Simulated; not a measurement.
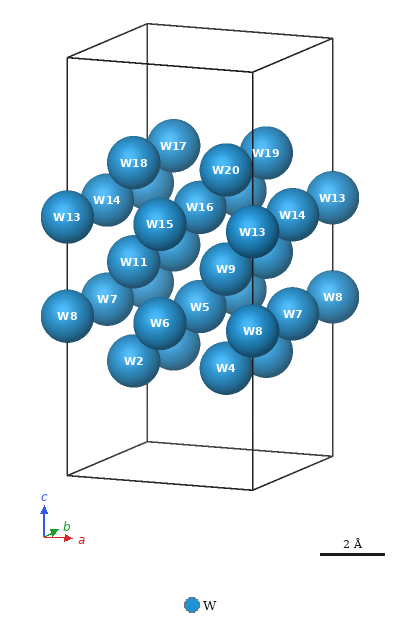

**Figure 1.** The structure as given in the input (spheres-only view of the cell of the calculation, with the vacuum cut short, seen slightly off an axis; atoms are numbered from 1 in the order of the input). An atom can appear more than once, as a periodic image.

**Geometry relaxation of W (part 1 of 3)**

The run: geometry relaxation of W (slab, 20 atoms in the cell). Method and program: DFT PBE+D3(BJ), scalar-relativistic, plane waves, PAW, no spin polarisation.

The structure derives from an entry of the Crystallography Open Database. The input holds or restrains some coordinates. It belongs to a series of runs on one base structure; here: clean slab, lower planes held. Figures and captions count atoms from 1; the log counts them from 0 in places.

Output
```
Engine: dft, aarch64-unknown-linux-gnu
Pseudopotentials: kind: paw
Pseudopotential: W, paw, valence charge 14, recommended cutoff 420 eV (normal), W.paw
Functional definition: PBE
  parameter kappa = 0.804
  parameter beta = 0.06672455060314922
  exchange = pbe_x(kappa = kappa, mu = beta*pi^2/3)
  correlation = pbe_c(beta = beta)
Crystal: 20 atoms, lattice volume = 891.112 Å³
Basis set: ecut = 420 eV, 17447 PW (Γ), exchange–correlation on 90×90×300 points (8 copies of the dense FFT grid, shifted against one another)
Bands: 168, of which v1, the nominal top of the filled ones, is band 140 counted from 1 (139 counted from 0)
Symmetry: 32 space group operations
k-points: 3 of 9
Non-local potential: W, projectors of the file, l = 0: 3, l = 1: 2, l = 2: 2, l = 3: 1
PAW form: soft (Blöchl's): semilocal exchange-correlation on the pseudo side does not see the compensation charge
PAW one-centre angular grid: W, 590 points (default); XC on 64 Gauss nodes
Initial density: superposition of atomic densities (neutral atoms: chi_scale 0, normalization atom), corrected by the library's trained network
Initial wavefunctions: pseudopotential atomic-orbital guess
Functional: x = pbe(κ = 0.804, μ = 0.2195149727645171), c = pbe(β = 0.06672455060314922)
SCF iter   1: F=—  HF=-207684.622689 eV  |F-HF|=—  |Δ(HF+E_count)|=         —  Δρ=6.75e-3  dr2=1.16e0  ethr=1.77e-3  p=0.000 e·Å  D=1.17e-13 V/Å  ΔV_dip=-0.00 eV  dr2_dipole=2.94e-10  V_vac-E_F(+/−)=4.31/4.31 eV  ⟨swp⟩=11.7  Hψ=2608  notcnv=0
efield: sawtooth ramp at fractional position 0.9800 (placed from the atoms, in the widest stretch of the axis that holds none; the zero of the levels goes with the place), width 0.0400; the density the first Hamiltonian is built on has a dipole p = 0.000 e·Å; the dipole correction subtracts the counter field D = 1.17e-13 V/Å, which shifts the + side's vacuum level by -0.00 eV against the − side's; the planar-averaged density in the ramp window peaks in size at 2.6e-5 e/Å³
preconditioner: auto → LDOS  [metal: Δε(μ)=0.060 eV  Ē_g=4.187 eV  σ=0.100 eV  W_gap=0.33  n_scr=178 (ndim 8)  ℏωp=13.6 eV  f_vac=0.545  D(μ)=23.50/eV (n_scr^D=138)  β→1.0]
SCF iter   2: F=—  HF=-207684.583582 eV  |F-HF|=—  |Δ(HF+E_count)|=   3.91e-2  Δρ=5.51e-3  dr2=7.39e-1  ethr=4.13e-4  p=-0.000 e·Å  D=-1.26e-6 V/Å  ΔV_dip=0.00 eV  dr2_dipole=1.00e-8  V_vac-E_F(+/−)=4.19/4.19 eV  ⟨swp⟩=2.7  Hψ=801  notcnv=0  defer=48
SCF iter   3: F=—  HF=-207684.505406 eV  |F-HF|=—  |Δ(HF+E_count)|=   7.82e-2  Δρ=1.36e-3  dr2=5.16e-2  ethr=2.64e-4  p=-0.000 e·Å  D=-6.33e-7 V/Å  ΔV_dip=0.00 eV  dr2_dipole=1.21e-9  V_vac-E_F(+/−)=4.20/4.20 eV  ⟨swp⟩=2.0  Hψ=665  notcnv=0  defer=48
SCF iter   4: F=—  HF=-207684.502879 eV  |F-HF|=—  |Δ(HF+E_count)|=   2.53e-3  Δρ=3.12e-4  dr2=2.36e-3  ethr=1.84e-5  p=-0.000 e·Å  D=-5.05e-7 V/Å  ΔV_dip=0.00 eV  dr2_dipole=1.24e-9  V_vac-E_F(+/−)=4.19/4.19 eV  ⟨swp⟩=2.3  Hψ=671  notcnv=0  defer=48
SCF iter   5: F=—  HF=-207684.502252 eV  |F-HF|=—  |Δ(HF+E_count)|=   6.28e-4  Δρ=9.77e-5  dr2=8.57e-5  ethr=8.42e-7  p=-0.000 e·Å  D=-2.81e-7 V/Å  ΔV_dip=0.00 eV  dr2_dipole=1.23e-9  V_vac-E_F(+/−)=4.17/4.17 eV  ⟨swp⟩=2.7  Hψ=712  notcnv=0  defer=33
SCF iter   6: F=-207684.502333 eV  HF=-207684.502330 eV  |F-HF|=2.63e-6  |Δ(HF+E_count)|=   7.84e-5  Δρ=3.13e-5  dr2=1.28e-5  ethr=8.04e-9  p=-0.000 e·Å  D=-2.30e-7 V/Å  ΔV_dip=0.00 eV  dr2_dipole=2.25e-11  V_vac-E_F(+/−)=4.17/4.17 eV  ⟨swp⟩=97.3  Hψ=6760  notcnv=0
SCF 1 converged in 6 iterations: F = -207684.502333 eV  dr2 = 1.28e-5
  greatest PAW one-centre occupation: 1.000 electrons in one spin orbital (limit 2), on the W atom at site 3 (counted from 0), in its partial waves of l = 0
relax step   1: F+E_penalty+E_count = -207684.50233255 eV  Δ(F+E_penalty+E_count) = +0.000e0 eV  max|allowed force component| = 1.472e0 eV/Å  Δτ_max = 0.0000 Å  (6 SCF iters, dr2 threshold 2.25e-5 eV, accepted)
Initial density: handed on by an earlier stage of this run
Initial wavefunctions: those handed on with the density
SCF iter   1: F=—  HF=-207684.862765 eV  |F-HF|=—  |Δ(HF+E_count)|=         —  Δρ=1.45e-2  dr2=2.50e1  ethr=3.10e-3  p=-0.000 e·Å  D=-1.32e-7 V/Å  ΔV_dip=0.00 eV  dr2_dipole=9.16e0  V_vac-E_F(+/−)=4.28/4.28 eV  ⟨swp⟩=6.7  Hψ=1325  notcnv=0  defer=20
efield: sawtooth ramp at fractional position 0.9800 (handed on by an earlier solve), width 0.0400; the density the first Hamiltonian is built on has a dipole p = -0.000 e·Å; the dipole correction subtracts the counter field D = -1.32e-7 V/Å, which shifts the + side's vacuum level by +0.00 eV against the − side's; the planar-averaged density in the ramp window peaks in size at 8.3e-7 e/Å³
preconditioner: auto → LDOS  [insulator: Δε(μ)=0.107 eV  Ē_g=4.351 eV  σ=0.100 eV  W_gap=0.53  n_scr=178 (ndim 8)  ℏωp=13.6 eV  f_vac=0.554  D(μ)=18.28/eV (n_scr^D=92)  ε∞_Penn≈10.8  β→1.0]
SCF iter   2: F=—  HF=-207684.561187 eV  |F-HF|=—  |Δ(HF+E_count)|=   3.02e-1  Δρ=7.84e-3  dr2=7.68e0  ethr=3.10e-3  p=0.011 e·Å  D=2.28e-3 V/Å  ΔV_dip=-0.05 eV  dr2_dipole=2.38e0  V_vac-E_F(+/−)=4.02/4.07 eV  ⟨swp⟩=2.3  Hψ=734  notcnv=0  defer=51
SCF iter   3: F=—  HF=-207684.335147 eV  |F-HF|=—  |Δ(HF+E_count)|=   2.26e-1  Δρ=2.33e-3  dr2=1.64e-1  ethr=2.74e-3  p=0.011 e·Å  D=2.22e-3 V/Å  ΔV_dip=-0.05 eV  dr2_dipole=4.21e-3  V_vac-E_F(+/−)=4.14/4.19 eV  ⟨swp⟩=2.7  Hψ=644  notcnv=0  defer=51
SCF iter   4: F=—  HF=-207684.306544 eV  |F-HF|=—  |Δ(HF+E_count)|=   2.86e-2  Δρ=5.69e-4  dr2=7.19e-3  ethr=5.84e-5  p=0.014 e·Å  D=2.75e-3 V/Å  ΔV_dip=-0.06 eV  dr2_dipole=3.78e-4  V_vac-E_F(+/−)=4.12/4.18 eV  ⟨swp⟩=2.3  Hψ=788  notcnv=0  defer=52
SCF iter   5: F=—  HF=-207684.306180 eV  |F-HF|=—  |Δ(HF+E_count)|=   3.64e-4  Δρ=1.90e-4  dr2=1.68e-3  ethr=2.57e-6  p=0.016 e·Å  D=3.16e-3 V/Å  ΔV_dip=-0.07 eV  dr2_dipole=4.86e-4  V_vac-E_F(+/−)=4.12/4.19 eV  ⟨swp⟩=2.7  Hψ=760  notcnv=0  defer=52
SCF iter   6: F=-207684.306067 eV  HF=-207684.306148 eV  |F-HF|=8.10e-5  |Δ(HF+E_count)|=   3.17e-5  Δρ=5.26e-5  dr2=8.94e-5  ethr=3.57e-8  p=0.015 e·Å  D=3.14e-3 V/Å  ΔV_dip=-0.07 eV  dr2_dipole=2.30e-5  V_vac-E_F(+/−)=4.12/4.19 eV  ⟨swp⟩=31.3  Hψ=6460  notcnv=0
SCF 2 converged in 6 iterations: F = -207684.306067 eV  dr2 = 8.94e-5
relax step   2: F+E_penalty+E_count = -207684.30606744 eV  Δ(F+E_penalty+E_count) = +1.963e-1 eV  max|allowed force component| = 1.913e0 eV/Å  Δτ_max = 0.1947 Å  (6 SCF iters, dr2 threshold 1.00e-4 eV, rejected (line search))
iter 1 solved again at ethr=2.35e-3 eV; its pass at ethr=3.10e-3 eV (dr2=6.59e0 eV) is discarded
SCF iter   1: F=—  HF=-207685.152593 eV  |F-HF|=—  |Δ(HF+E_count)|=         —  Δρ=7.80e-3  dr2=6.58e0  ethr=2.35e-3  p=0.015 e·Å  D=3.13e-3 V/Å  ΔV_dip=-0.07 eV  dr2_dipole=2.50e0  V_vac-E_F(+/−)=4.07/4.14 eV  ⟨swp⟩=1.3  Hψ=1727  notcnv=0  defer=17
efield: sawtooth ramp at fractional position 0.9800 (handed on by an earlier solve), width 0.0400; the density the first Hamiltonian is built on has a dipole p = 0.015 e·Å; the dipole correction subtracts the counter field D = 3.13e-3 V/Å, which shifts the + side's vacuum level by -0.07 eV against the − side's; the planar-averaged density in the ramp window peaks in size at 2.0e-6 e/Å³
preconditioner: auto → LDOS  [metal: Δε(μ)=0.047 eV  Ē_g=4.228 eV  σ=0.100 eV  W_gap=0.25  n_scr=178 (ndim 8)  ℏωp=13.6 eV  f_vac=0.548  D(μ)=27.61/eV (n_scr^D=204)  β→1.0]
SCF iter   2: F=—  HF=-207685.025252 eV  |F-HF|=—  |Δ(HF+E_count)|=   1.27e-1  Δρ=3.47e-3  dr2=6.16e-1  ethr=2.35e-3  p=0.015 e·Å  D=3.09e-3 V/Å  ΔV_dip=-0.07 eV  dr2_dipole=1.91e-1  V_vac-E_F(+/−)=4.14/4.21 eV  ⟨swp⟩=2.7  Hψ=625  notcnv=0  defer=17
SCF iter   3: F=—  HF=-207684.994678 eV  |F-HF|=—  |Δ(HF+E_count)|=   3.06e-2  Δρ=2.20e-3  dr2=2.13e-1  ethr=2.20e-4  p=0.046 e·Å  D=9.42e-3 V/Å  ΔV_dip=-0.21 eV  dr2_dipole=1.45e-3  V_vac-E_F(+/−)=4.01/4.22 eV  ⟨swp⟩=3.0  Hψ=936  notcnv=0  defer=29
SCF iter   4: F=—  HF=-207684.969787 eV  |F-HF|=—  |Δ(HF+E_count)|=   2.49e-2  Δρ=2.59e-4  dr2=3.26e-3  ethr=7.61e-5  p=0.035 e·Å  D=7.09e-3 V/Å  ΔV_dip=-0.16 eV  dr2_dipole=1.06e-3  V_vac-E_F(+/−)=4.06/4.22 eV  ⟨swp⟩=2.0  Hψ=735  notcnv=0  defer=44
SCF iter   5: F=—  HF=-207684.970237 eV  |F-HF|=—  |Δ(HF+E_count)|=   4.50e-4  Δρ=1.02e-4  dr2=1.02e-4  ethr=1.16e-6  p=0.034 e·Å  D=6.84e-3 V/Å  ΔV_dip=-0.15 eV  dr2_dipole=3.38e-6  V_vac-E_F(+/−)=4.06/4.22 eV  ⟨swp⟩=2.7  Hψ=807  notcnv=0  defer=44
SCF iter   6: F=—  HF=-207684.970245 eV  |F-HF|=—  |Δ(HF+E_count)|=   8.43e-6  Δρ=2.42e-5  dr2=9.90e-6  ethr=3.65e-8  p=0.033 e·Å  D=6.70e-3 V/Å  ΔV_dip=-0.15 eV  dr2_dipole=9.25e-7  V_vac-E_F(+/−)=4.07/4.22 eV  ⟨swp⟩=2.7  Hψ=778  notcnv=0  defer=44
SCF iter   7: F=—  HF=-207684.969731 eV  |F-HF|=—  |Δ(HF+E_count)|=   5.14e-4  Δρ=9.93e-6  dr2=2.60e-6  ethr=3.53e-9  p=0.032 e·Å  D=6.58e-3 V/Å  ΔV_dip=-0.15 eV  dr2_dipole=9.42e-8  V_vac-E_F(+/−)=4.07/4.21 eV  ⟨swp⟩=3.0  Hψ=807  notcnv=0  defer=44
SCF iter   8: F=—  HF=-207684.969731 eV  |F-HF|=—  |Δ(HF+E_count)|=   4.24e-7  Δρ=3.29e-6  dr2=2.73e-7  ethr=9.29e-10  p=0.032 e·Å  D=6.55e-3 V/Å  ΔV_dip=-0.15 eV  dr2_dipole=4.21e-10  V_vac-E_F(+/−)=4.07/4.21 eV  ⟨swp⟩=2.3  Hψ=631  notcnv=0  defer=44
SCF iter   9: F=-207684.969731 eV  HF=-207684.969731 eV  |F-HF|=5.79e-9  |Δ(HF+E_count)|=   1.93e-7  Δρ=8.42e-7  dr2=1.66e-8  ethr=3.57e-11  p=0.032 e·Å  D=6.51e-3 V/Å  ΔV_dip=-0.15 eV  dr2_dipole=9.71e-11  V_vac-E_F(+/−)=4.07/4.21 eV  ⟨swp⟩=26.7  Hψ=4682  notcnv=0
SCF 3 converged in 9 iterations: F = -207684.969731 eV  dr2 = 1.66e-8
relax step   3: F+E_penalty+E_count = -207684.96973148 eV  Δ(F+E_penalty+E_count) = -4.674e-1 eV  max|allowed force component| = 2.108e-1 eV/Å  Δτ_max = 0.0948 Å  (9 SCF iters, accepted)
iter 1 solved again at ethr=4.07e-4 eV; its pass at ethr=3.10e-3 eV (dr2=1.14e0 eV) is discarded
SCF iter   1: F=—  HF=-207685.030924 eV  |F-HF|=—  |Δ(HF+E_count)|=         —  Δρ=4.60e-3  dr2=1.05e0  ethr=4.07e-4  p=0.032 e·Å  D=6.51e-3 V/Å  ΔV_dip=-0.15 eV  dr2_dipole=2.73e-1  V_vac-E_F(+/−)=4.07/4.22 eV  ⟨swp⟩=1.7  Hψ=1465  notcnv=0  defer=42
efield: sawtooth ramp at fractional position 0.9800 (handed on by an earlier solve), width 0.0400; the density the first Hamiltonian is built on has a dipole p = 0.032 e·Å; the dipole correction subtracts the counter field D = 6.51e-3 V/Å, which shifts the + side's vacuum level by -0.15 eV against the − side's; the planar-averaged density in the ramp window peaks in size at 9.2e-7 e/Å³
preconditioner: auto → LDOS  [metal: Δε(μ)=0.046 eV  Ē_g=4.295 eV  σ=0.100 eV  W_gap=0.25  n_scr=178 (ndim 8)  ℏωp=13.6 eV  f_vac=0.551  D(μ)=28.86/eV (n_scr^D=220)  β→1.0]
SCF iter   2: F=—  HF=-207684.991148 eV  |F-HF|=—  |Δ(HF+E_count)|=   3.98e-2  Δρ=1.86e-3  dr2=1.11e-1  ethr=3.77e-4  p=0.052 e·Å  D=1.07e-2 V/Å  ΔV_dip=-0.24 eV  dr2_dipole=3.65e-3  V_vac-E_F(+/−)=4.00/4.24 eV  ⟨swp⟩=2.3  Hψ=618  notcnv=0  defer=42
SCF iter   3: F=—  HF=-207684.984298 eV  |F-HF|=—  |Δ(HF+E_count)|=   6.85e-3  Δρ=1.04e-3  dr2=7.50e-2  ethr=3.97e-5  p=0.032 e·Å  D=6.54e-3 V/Å  ΔV_dip=-0.15 eV  dr2_dipole=2.05e-2  V_vac-E_F(+/−)=4.08/4.22 eV  ⟨swp⟩=3.0  Hψ=889  notcnv=0  defer=42
SCF iter   4: F=—  HF=-207684.979598 eV  |F-HF|=—  |Δ(HF+E_count)|=   4.70e-3  Δρ=1.96e-4  dr2=4.44e-4  ethr=2.68e-5  p=0.038 e·Å  D=7.66e-3 V/Å  ΔV_dip=-0.17 eV  dr2_dipole=3.35e-6  V_vac-E_F(+/−)=4.06/4.23 eV  ⟨swp⟩=2.0  Hψ=593  notcnv=0  defer=42
SCF iter   5: F=—  HF=-207684.979410 eV  |F-HF|=—  |Δ(HF+E_count)|=   1.89e-4  Δρ=8.10e-5  dr2=1.24e-4  ethr=1.58e-7  p=0.036 e·Å  D=7.34e-3 V/Å  ΔV_dip=-0.16 eV  dr2_dipole=1.37e-8  V_vac-E_F(+/−)=4.06/4.22 eV  ⟨swp⟩=3.0  Hψ=908  notcnv=0  defer=45
SCF iter   6: F=—  HF=-207684.979396 eV  |F-HF|=—  |Δ(HF+E_count)|=   1.34e-5  Δρ=1.84e-5  dr2=5.34e-6  ethr=4.44e-8  p=0.036 e·Å  D=7.22e-3 V/Å  ΔV_dip=-0.16 eV  dr2_dipole=1.37e-6  V_vac-E_F(+/−)=4.06/4.22 eV  ⟨swp⟩=2.3  Hψ=797  notcnv=0  defer=45
SCF iter   7: F=-207684.979397 eV  HF=-207684.979396 eV  |F-HF|=1.16e-7  |Δ(HF+E_count)|=   2.48e-7  Δρ=6.12e-6  dr2=5.74e-7  ethr=9.92e-10  p=0.035 e·Å  D=7.14e-3 V/Å  ΔV_dip=-0.16 eV  dr2_dipole=1.38e-8  V_vac-E_F(+/−)=4.06/4.22 eV  ⟨swp⟩=26.3  Hψ=5675  notcnv=0
SCF 4 converged in 7 iterations: F = -207684.979397 eV  dr2 = 5.74e-7
relax step   4: F+E_penalty+E_count = -207684.97939652 eV  Δ(F+E_penalty+E_count) = -9.665e-3 eV  max|allowed force component| = 1.420e-1 eV/Å  Δτ_max = 0.0644 Å  (7 SCF iters, dr2 threshold 2.78e-6 eV, accepted)
SCF iter   1: F=—  HF=-207685.001816 eV  |F-HF|=—  |Δ(HF+E_count)|=         —  Δρ=2.32e-3  dr2=3.83e-1  ethr=6.89e-4  p=0.035 e·Å  D=7.14e-3 V/Å  ΔV_dip=-0.16 eV  dr2_dipole=1.20e-1  V_vac-E_F(+/−)=4.07/4.23 eV  ⟨swp⟩=2.7  Hψ=737  notcnv=0  defer=47
efield: sawtooth ramp at fractional position 0.9800 (handed on by an earlier solve), width 0.0400; the density the first Hamiltonian is built on has a dipole p = 0.035 e·Å; the dipole correction subtracts the counter field D = 7.14e-3 V/Å, which shifts the + side's vacuum level by -0.16 eV against the − side's; the planar-averaged density in the ramp window peaks in size at 9.2e-7 e/Å³
preconditioner: auto → LDOS  [metal: Δε(μ)=0.048 eV  Ē_g=4.256 eV  σ=0.100 eV  W_gap=0.25  n_scr=178 (ndim 8)  ℏωp=13.6 eV  f_vac=0.549  D(μ)=28.84/eV (n_scr^D=220)  β→1.0]
SCF iter   2: F=—  HF=-207684.991769 eV  |F-HF|=—  |Δ(HF+E_count)|=   1.00e-2  Δρ=8.21e-4  dr2=3.89e-2  ethr=1.37e-4  p=0.028 e·Å  D=5.74e-3 V/Å  ΔV_dip=-0.13 eV  dr2_dipole=7.03e-3  V_vac-E_F(+/−)=4.09/4.22 eV  ⟨swp⟩=1.3  Hψ=583  notcnv=0  defer=47
SCF iter   3: F=—  HF=-207684.990158 eV  |F-HF|=—  |Δ(HF+E_count)|=   1.61e-3  Δρ=5.23e-4  dr2=1.71e-2  ethr=1.39e-5  p=0.035 e·Å  D=7.14e-3 V/Å  ΔV_dip=-0.16 eV  dr2_dipole=4.79e-3  V_vac-E_F(+/−)=4.06/4.22 eV  ⟨swp⟩=2.7  Hψ=734  notcnv=0  defer=47
SCF iter   4: F=—  HF=-207684.989146 eV  |F-HF|=—  |Δ(HF+E_count)|=   1.01e-3  Δρ=1.08e-4  dr2=3.32e-4  ethr=6.11e-6  p=0.033 e·Å  D=6.65e-3 V/Å  ΔV_dip=-0.15 eV  dr2_dipole=2.15e-6  V_vac-E_F(+/−)=4.07/4.22 eV  ⟨swp⟩=2.0  Hψ=621  notcnv=0  defer=47
SCF iter   5: F=—  HF=-207684.988684 eV  |F-HF|=—  |Δ(HF+E_count)|=   4.61e-4  Δρ=3.02e-5  dr2=2.50e-5  ethr=1.19e-7  p=0.034 e·Å  D=6.88e-3 V/Å  ΔV_dip=-0.15 eV  dr2_dipole=2.60e-6  V_vac-E_F(+/−)=4.07/4.22 eV  ⟨swp⟩=3.0  Hψ=782  notcnv=0  defer=47
SCF iter   6: F=—  HF=-207684.988685 eV  |F-HF|=—  |Δ(HF+E_count)|=   3.24e-7  Δρ=9.48e-6  dr2=2.64e-6  ethr=8.93e-9  p=0.034 e·Å  D=6.95e-3 V/Å  ΔV_dip=-0.16 eV  dr2_dipole=4.87e-7  V_vac-E_F(+/−)=4.07/4.22 eV  ⟨swp⟩=2.0  Hψ=734  notcnv=0  defer=47
SCF iter   7: F=-207684.988685 eV  HF=-207684.988685 eV  |F-HF|=5.42e-8  |Δ(HF+E_count)|=   6.20e-7  Δρ=3.73e-6  dr2=2.84e-7  ethr=4.50e-10  p=0.034 e·Å  D=6.99e-3 V/Å  ΔV_dip=-0.16 eV  dr2_dipole=1.02e-8  V_vac-E_F(+/−)=4.07/4.22 eV  ⟨swp⟩=23.0  Hψ=5345  notcnv=0
SCF 5 converged in 7 iterations: F = -207684.988685 eV  dr2 = 2.84e-7
relax step   5: F+E_penalty+E_count = -207684.98868535 eV  Δ(F+E_penalty+E_count) = -9.289e-3 eV  max|allowed force component| = 4.189e-3 eV/Å  Δτ_max = 0.0251 Å  (7 SCF iters, dr2 threshold 1.26e-6 eV, accepted)
iter 1 solved again at ethr=1.02e-10 eV; its pass at ethr=3.10e-3 eV (dr2=2.85e-7 eV) is discarded
```

Run time: a run of the PBE+D3(BJ) relaxation behind this (20 atoms in its input) took 74 s of wall time on 4 threads of Intel Xeon Platinum 8259CL (Skylake/Cascade Lake), with a peak memory of 2.1 GiB. The command was `dft run input.yaml --threads 4 --pin off --max-ram 10240MiB --backend cpu --events-out ev --progress --plain --runs-dir out`. The host was shared with other jobs. The program was a development build.
